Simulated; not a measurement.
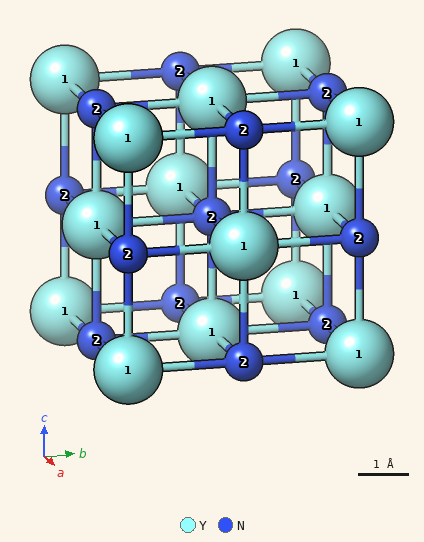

*The structure as given in the input (ball-and-stick view of the cell 4 times as large as that of the calculation, set on its symmetry axes, seen slightly off an axis; atoms are numbered from 1 in the order of the input).*

Near neighbours in the crystal (not all of them lie inside the picture): Y has 6 N at 2.44 Å; N has 6 Y at 2.44 Å.

YN: geometry relaxation (part 1 of 2)

The run: geometry relaxation of YN (Fm-3m, 2 atoms in the cell). Method and program: DFT PBE, scalar-relativistic, plane waves, PAW, no spin polarisation.

The structure derives from an entry of the Crystallography Open Database. Figures and captions count atoms from 1; the log counts them from 0 in places.

What the program printed:
```
Engine: dft, x86_64-unknown-linux-gnu
Pseudopotentials: kind: paw
Pseudopotential: Y, paw, valence charge 11, recommended cutoff 420 eV (normal), Y.paw
Pseudopotential: N, paw, valence charge 5, recommended cutoff 420 eV (normal), N.paw
Functional definition: PBE
  parameter kappa = 0.804
  parameter beta = 0.06672455060314922
  exchange = pbe_x(kappa = kappa, mu = beta*pi^2/3)
  correlation = pbe_c(beta = beta)
Crystal: 2 atoms, lattice volume = 29.000 Å³
Basis set: ecut = 420 eV, 537 PW (Γ), exchange–correlation on 48×48×48 points (8 copies of the dense FFT grid, shifted against one another)
Bands: 12, of which v1, the nominal top of the filled ones, is band 8 counted from 1 (7 counted from 0)
Symmetry: 48 space group operations
Space group: Fm-3m (ITA 225), of the structure as read, at distance tolerance 3.1e-5 Å
k-points: 72 of 1728
Non-local potential: Y, projectors of the file, l = 0: 3, l = 1: 2, l = 2: 2, l = 3: 1
Non-local potential: N, projectors of the file, l = 0: 2, l = 1: 2, l = 2: 1
PAW form: soft (Blöchl's): semilocal exchange-correlation on the pseudo side does not see the compensation charge
PAW one-centre angular grid: Y, 590 points (default); XC on 64 Gauss nodes
PAW one-centre angular grid: N, 110 points (default); XC on 64 Gauss nodes
Initial density: superposition of atomic densities (neutral atoms: chi_scale 0, normalization atom), corrected by the library's trained network
Initial wavefunctions: pseudopotential atomic-orbital guess
Functional: x = pbe(κ = 0.804, μ = 0.2195149727645171), c = pbe(β = 0.06672455060314922)
SCF iter   1: F=—  HF=-4236.076280 eV  |F-HF|=—  |Δ(HF+E_count)|=         —  Δρ=4.23e-4  dr2=2.51e-5  ethr=1.77e-3  ⟨swp⟩=6.1  Hψ=4648  notcnv=0
preconditioner: auto → none  [insulator: Δε(μ)=0.180 eV  Ē_g=17.026 eV  σ=0.010 eV  W_gap=1.00  n_scr=8 (ndim 8)  ℏωp=25.8 eV  f_vac=0.000  D(μ)=0.00/eV (n_scr^D=0)  ε∞_Penn≈3.3]
SCF iter   2: F=—  HF=-4236.076265 eV  |F-HF|=—  |Δ(HF+E_count)|=   1.48e-5  Δρ=2.02e-4  dr2=3.92e-6  ethr=1.57e-7  ⟨swp⟩=3.0  Hψ=2527  notcnv=0
SCF iter   3: F=—  HF=-4236.076276 eV  |F-HF|=—  |Δ(HF+E_count)|=   1.12e-5  Δρ=1.16e-4  dr2=9.85e-7  ethr=2.45e-8  ⟨swp⟩=2.2  Hψ=1373  notcnv=0
iter 4 did not close the SCF: its close was put off for the readings that it lacked (scf_convergence_deferred on its scf_iter line)
SCF iter   4: F=-4236.076283 eV  HF=-4236.076283 eV  |F-HF|=1.50e-8  |Δ(HF+E_count)|=   6.95e-6  Δρ=1.09e-5  dr2=2.61e-8  ethr=6.16e-9  ⟨swp⟩=2.0  Hψ=1368  notcnv=0
iter 5 did not close the SCF: its close was put off for the readings that it lacked (scf_convergence_deferred on its scf_iter line)
SCF iter   5: F=-4236.076283 eV  HF=-4236.076283 eV  |F-HF|=3.91e-9  |Δ(HF+E_count)|=   5.56e-9  Δρ=5.06e-6  dr2=5.38e-9  ethr=1.63e-10  ⟨swp⟩=2.2  Hψ=1440  notcnv=0
SCF iter   6: F=-4236.076283 eV  HF=-4236.076283 eV  |F-HF|=7.28e-12  |Δ(HF+E_count)|=   1.84e-9  Δρ=4.03e-7  dr2=2.29e-11  ethr=3.36e-11  ⟨swp⟩=1.8  Hψ=2611  notcnv=0
SCF 1 converged in 6 iterations: F = -4236.076283 eV  dr2 = 2.29e-11
  greatest PAW one-centre occupation: 0.993 electrons in one spin orbital (limit 2), on the Y atom at site 0 (counted from 0), in its partial waves of l = 0
relax step   1: F+E_penalty+E_count = -4236.07628296 eV  Δ(F+E_penalty+E_count) = +0.000e0 eV  max|allowed force component| = 4.838e-29 eV/Å  Δτ_max = 0.0000 Å  P = +2.929 GPa  Ω = 29.000 Å³  (6 SCF iters, dr2 threshold 1.00e-7 eV, accepted)
Crystal: 2 atoms, lattice volume = 30.062 Å³
Basis set: ecut = 420 eV, 609 PW (Γ), exchange–correlation on 48×48×48 points (8 copies of the dense FFT grid, shifted against one another)
Initial density: handed on by an earlier stage of this run
Initial wavefunctions: those handed on with the density
iter 1 solved again at ethr=3.94e-5 eV; its pass at ethr=3.10e-3 eV (dr2=6.30e-3 eV) is discarded
SCF iter   1: F=—  HF=-4236.075018 eV  |F-HF|=—  |Δ(HF+E_count)|=         —  Δρ=4.15e-3  dr2=6.12e-3  ethr=3.94e-5  ⟨swp⟩=1.0  Hψ=6242  notcnv=0
preconditioner: auto → none  [insulator: Δε(μ)=0.188 eV  Ē_g=16.862 eV  σ=0.010 eV  W_gap=1.00  n_scr=8 (ndim 8)  ℏωp=25.3 eV  f_vac=0.000  D(μ)=0.00/eV (n_scr^D=0)  ε∞_Penn≈3.3]
SCF iter   2: F=—  HF=-4236.073912 eV  |F-HF|=—  |Δ(HF+E_count)|=   1.11e-3  Δρ=8.40e-4  dr2=2.94e-4  ethr=3.83e-5  ⟨swp⟩=2.0  Hψ=1320  notcnv=0
SCF iter   3: F=—  HF=-4236.073894 eV  |F-HF|=—  |Δ(HF+E_count)|=   1.84e-5  Δρ=1.81e-4  dr2=6.70e-6  ethr=1.84e-6  ⟨swp⟩=2.0  Hψ=1050  notcnv=0
SCF iter   4: F=—  HF=-4236.073893 eV  |F-HF|=—  |Δ(HF+E_count)|=   1.17e-6  Δρ=1.20e-5  dr2=3.51e-8  ethr=4.19e-8  ⟨swp⟩=2.3  Hψ=1446  notcnv=0
iter 5 did not close the SCF: its close was put off for the readings that it lacked (scf_convergence_deferred on its scf_iter line)
SCF iter   5: F=-4236.073893 eV  HF=-4236.073893 eV  |F-HF|=1.23e-10  |Δ(HF+E_count)|=   1.11e-8  Δρ=2.34e-6  dr2=5.95e-10  ethr=2.20e-10  ⟨swp⟩=2.4  Hψ=1207  notcnv=0
SCF iter   6: F=-4236.073893 eV  HF=-4236.073893 eV  |F-HF|=3.64e-12  |Δ(HF+E_count)|=  1.75e-10  Δρ=1.43e-7  dr2=2.52e-12  ethr=3.72e-12  ⟨swp⟩=1.0  Hψ=2557  notcnv=0
SCF 2 converged in 6 iterations: F = -4236.073893 eV  dr2 = 2.52e-12
relax step   2: F+E_penalty+E_count = -4236.07389258 eV  Δ(F+E_penalty+E_count) = +2.390e-3 eV  max|allowed force component| = 6.607e-30 eV/Å  Δτ_max = 0.0000 Å  P = -2.917 GPa  Ω = 30.062 Å³  energy of the carried Pulay correction = -1.848e-3 eV  (6 SCF iters, dr2 threshold 2.00e-7 eV, rejected (line search))
Crystal: 2 atoms, lattice volume = 29.522 Å³
Basis set: ecut = 420 eV, 561 PW (Γ), exchange–correlation on 48×48×48 points (8 copies of the dense FFT grid, shifted against one another)
iter 1 solved again at ethr=9.60e-6 eV; its pass at ethr=3.10e-3 eV (dr2=1.54e-3 eV) is discarded
SCF iter   1: F=—  HF=-4236.080207 eV  |F-HF|=—  |Δ(HF+E_count)|=         —  Δρ=2.03e-3  dr2=1.43e-3  ethr=9.60e-6  ⟨swp⟩=2.0  Hψ=5894  notcnv=0
preconditioner: auto → none  [insulator: Δε(μ)=0.236 eV  Ē_g=16.958 eV  σ=0.010 eV  W_gap=1.00  n_scr=8 (ndim 8)  ℏωp=25.6 eV  f_vac=0.000  D(μ)=0.00/eV (n_scr^D=0)  ε∞_Penn≈3.3]
SCF iter   2: F=—  HF=-4236.079947 eV  |F-HF|=—  |Δ(HF+E_count)|=   2.60e-4  Δρ=4.10e-4  dr2=6.76e-5  ethr=8.92e-6  ⟨swp⟩=2.0  Hψ=1316  notcnv=0
SCF iter   3: F=—  HF=-4236.079937 eV  |F-HF|=—  |Δ(HF+E_count)|=   9.19e-6  Δρ=8.94e-5  dr2=1.74e-6  ethr=4.22e-7  ⟨swp⟩=2.0  Hψ=1046  notcnv=0
SCF iter   4: F=—  HF=-4236.079939 eV  |F-HF|=—  |Δ(HF+E_count)|=   1.18e-6  Δρ=7.23e-6  dr2=8.16e-9  ethr=1.09e-8  ⟨swp⟩=2.2  Hψ=1360  notcnv=0
SCF iter   5: F=—  HF=-4236.079939 eV  |F-HF|=—  |Δ(HF+E_count)|=   3.00e-9  Δρ=1.29e-6  dr2=2.05e-10  ethr=5.10e-11  ⟨swp⟩=2.1  Hψ=1355  notcnv=0
SCF iter   6: F=-4236.079939 eV  HF=-4236.079939 eV  |F-HF|=9.09e-13  |Δ(HF+E_count)|=  4.37e-11  Δρ=8.78e-8  dr2=1.30e-12  ethr=1.00e-12  ⟨swp⟩=5.1  Hψ=3281  notcnv=0
the search or the solves at the SCF's close seem to have found levels that the self-consistency loop had missed (the run counts 1). By its estimate they hold under 1e-12 electrons; where the run keeps them, the occupations were computed again with them
SCF 3 converged in 6 iterations: F = -4236.079939 eV  dr2 = 1.30e-12
relax step   3: F+E_penalty+E_count = -4236.07993861 eV  Δ(F+E_penalty+E_count) = -3.656e-3 eV  max|allowed force component| = 3.418e-30 eV/Å  Δτ_max = 0.0000 Å  P = -0.079 GPa  Ω = 29.522 Å³  energy of the carried Pulay correction = -9.177e-4 eV  (6 SCF iters, accepted)
Crystal: 2 atoms, lattice volume = 29.508 Å³
iter 1 solved again at ethr=7.00e-9 eV; its pass at ethr=3.10e-3 eV (dr2=1.12e-6 eV) is discarded
SCF iter   1: F=—  HF=-4236.079971 eV  |F-HF|=—  |Δ(HF+E_count)|=         —  Δρ=5.46e-5  dr2=1.03e-6  ethr=7.00e-9  ⟨swp⟩=2.0  Hψ=5626  notcnv=0
preconditioner: auto → none  [insulator: Δε(μ)=0.211 eV  Ē_g=16.954 eV  σ=0.010 eV  W_gap=1.00  n_scr=8 (ndim 8)  ℏωp=25.6 eV  f_vac=0.000  D(μ)=0.00/eV (n_scr^D=0)  ε∞_Penn≈3.3]
SCF iter   2: F=—  HF=-4236.079967 eV  |F-HF|=—  |Δ(HF+E_count)|=   4.43e-6  Δρ=1.10e-5  dr2=4.86e-8  ethr=6.44e-9  ⟨swp⟩=2.1  Hψ=1048  notcnv=0
iter 3 did not close the SCF: its close was put off for the readings that it lacked (scf_convergence_deferred on its scf_iter line)
SCF iter   3: F=-4236.079967 eV  HF=-4236.079967 eV  |F-HF|=3.98e-10  |Δ(HF+E_count)|=   3.56e-9  Δρ=2.38e-6  dr2=1.24e-9  ethr=3.04e-10  ⟨swp⟩=2.0  Hψ=1057  notcnv=0
iter 4 did not close the SCF: its close was put off for the readings that it lacked (scf_convergence_deferred on its scf_iter line)
SCF iter   4: F=-4236.079967 eV  HF=-4236.079967 eV  |F-HF|=0.00e0  |Δ(HF+E_count)|=  6.13e-10  Δρ=1.71e-7  dr2=4.06e-12  ethr=7.74e-12  ⟨swp⟩=2.2  Hψ=1355  notcnv=0
iter 5 did not close the SCF: its close was put off for the readings that it lacked (scf_convergence_deferred on its scf_iter line)
SCF iter   5: F=-4236.079967 eV  HF=-4236.079967 eV  |F-HF|=9.09e-13  |Δ(HF+E_count)|=  1.82e-12  Δρ=2.87e-8  dr2=1.06e-13  ethr=1.00e-12  ⟨swp⟩=1.0  Hψ=864  notcnv=0
iter 6 did not close the SCF: its close was put off for the readings that it lacked (scf_convergence_deferred on its scf_iter line)
SCF iter   6: F=-4236.079967 eV  HF=-4236.079967 eV  |F-HF|=9.09e-13  |Δ(HF+E_count)|=  9.09e-13  Δρ=3.98e-9  dr2=4.13e-15  ethr=1.00e-12  ⟨swp⟩=1.0  Hψ=864  notcnv=0
SCF iter   7: F=-4236.079967 eV  HF=-4236.079967 eV  |F-HF|=0.00e0  |Δ(HF+E_count)|=  9.09e-13  Δρ=8.48e-10  dr2=2.34e-16  ethr=1.00e-12  ⟨swp⟩=1.0  Hψ=2016  notcnv=0
SCF 4 converged in 7 iterations: F = -4236.079967 eV  dr2 = 2.34e-16
relax step   4: F+E_penalty+E_count = -4236.07996656 eV  Δ(F+E_penalty+E_count) = -2.795e-5 eV  max|allowed force component| = 4.602e-30 eV/Å  Δτ_max = 0.0000 Å  P = -0.002 GPa  Ω = 29.508 Å³  energy of the carried Pulay correction = -8.933e-4 eV  (7 SCF iters, dr2 threshold 1.57e-8 eV, accepted)
Initial wavefunctions: pseudopotential atomic-orbital guess (no wavefunctions were taken with the density)
iter 1 solved again at ethr=5.24e-8 eV; its pass at ethr=3.10e-3 eV (dr2=8.39e-6 eV) is discarded
SCF iter   1: F=—  HF=-4236.080973 eV  |F-HF|=—  |Δ(HF+E_count)|=         —  Δρ=8.02e-5  dr2=3.40e-7  ethr=5.24e-8  ⟨swp⟩=3.1  Hψ=7329  notcnv=0
preconditioner: auto → none  [insulator: Δε(μ)=0.211 eV  Ē_g=16.953 eV  σ=0.010 eV  W_gap=1.00  n_scr=8 (ndim 8)  ℏωp=25.6 eV  f_vac=0.000  D(μ)=0.00/eV (n_scr^D=0)  ε∞_Penn≈3.3]
SCF iter   2: F=—  HF=-4236.080968 eV  |F-HF|=—  |Δ(HF+E_count)|=   5.07e-6  Δρ=3.71e-5  dr2=4.46e-8  ethr=2.12e-9  ⟨swp⟩=2.0  Hψ=1152  notcnv=0
SCF iter   3: F=—  HF=-4236.080968 eV  |F-HF|=—  |Δ(HF+E_count)|=   2.94e-7  Δρ=6.72e-6  dr2=1.44e-9  ethr=2.79e-10  ⟨swp⟩=2.0  Hψ=1152  notcnv=0
iter 4 did not close the SCF: its close was put off for the readings that it lacked (scf_convergence_deferred on its scf_iter line)
SCF iter   4: F=-4236.080968 eV  HF=-4236.080968 eV  |F-HF|=2.00e-11  |Δ(HF+E_count)|=   1.13e-8  Δρ=3.99e-7  dr2=1.65e-11  ethr=8.99e-12  ⟨swp⟩=2.0  Hψ=1152  notcnv=0
iter 5 did not close the SCF: its close was put off for the readings that it lacked (scf_convergence_deferred on its scf_iter line)
SCF iter   5: F=-4236.080968 eV  HF=-4236.080968 eV  |F-HF|=9.09e-13  |Δ(HF+E_count)|=  2.55e-11  Δρ=6.12e-8  dr2=3.44e-13  ethr=1.00e-12  ⟨swp⟩=1.0  Hψ=864  notcnv=0
iter 6 did not close the SCF: its close was put off for the readings that it lacked (scf_convergence_deferred on its scf_iter line)
SCF iter   6: F=-4236.080968 eV  HF=-4236.080968 eV  |F-HF|=0.00e0  |Δ(HF+E_count)|=  1.82e-12  Δρ=6.95e-9  dr2=6.69e-15  ethr=1.00e-12  ⟨swp⟩=1.0  Hψ=864  notcnv=0
iter 7 did not close the SCF: its close was put off for the readings that it lacked (scf_convergence_deferred on its scf_iter line)
SCF iter   7: F=-4236.080968 eV  HF=-4236.080968 eV  |F-HF|=1.82e-12  |Δ(HF+E_count)|=  1.82e-12  Δρ=2.22e-9  dr2=1.72e-15  ethr=1.00e-12  ⟨swp⟩=1.0  Hψ=864  notcnv=0
SCF iter   8: F=-4236.080968 eV  HF=-4236.080968 eV  |F-HF|=1.82e-12  |Δ(HF+E_count)|=  9.09e-13  Δρ=4.39e-10  dr2=6.12e-17  ethr=1.00e-12  ⟨swp⟩=2.0  Hψ=2302  notcnv=0
SCF 5 converged in 8 iterations: F = -4236.080968 eV  dr2 = 6.12e-17
relax step   5: F+E_penalty+E_count = -4236.08096785 eV  Δ(F+E_penalty+E_count) = -1.001e-3 eV  max|allowed force component| = 3.714e-30 eV/Å  Δτ_max = 0.0000 Å  P = +0.053 GPa  Ω = 29.508 Å³  stress off target by 5.27e-2 GPa  SCF on the basis re-selected at this cell (its energy is not comparable with the rows above)  (8 SCF iters)
basis re-selected at this cell: Δ(F+E_penalty+E_count) = -1.001e-3 eV, ΔP = +0.055 GPa vs the last step (what re-selecting the basis moved, of the pressure what is left beyond the Pulay correction that the steps carried, after the strain that the cell walked since its last selection, with what the two solves' SCF thresholds leave and, on support functions, any second-order correction that the steps lacked; it is no measure of the basis error at this ecutwfc). This SCF's stress stands 5.27e-2 GPa from its target on what of the cell is left free (relax.cell.stress_tol is 5.00e-2 GPa) and its largest allowed force component is 3.71e-30 eV/Å (relax.f_tol is 5.00e-3 eV/Å): not within both, so this SCF does not close the relaxation
Crystal: 2 atoms, lattice volume = 29.518 Å³
iter 1 solved again at ethr=3.23e-9 eV; its pass at ethr=3.10e-3 eV (dr2=5.16e-7 eV) is discarded
```

A run of the PBE cell relaxation behind this (2 atoms in its input) took 53 s of wall time on one thread of AMD EPYC 7571. Command: `dft run input.yaml --threads 1 --pin off --max-ram 2560MiB --backend cpu --events-out ev --progress --plain --runs-dir out`. The host was shared, so the time is rough. The program was a development build.
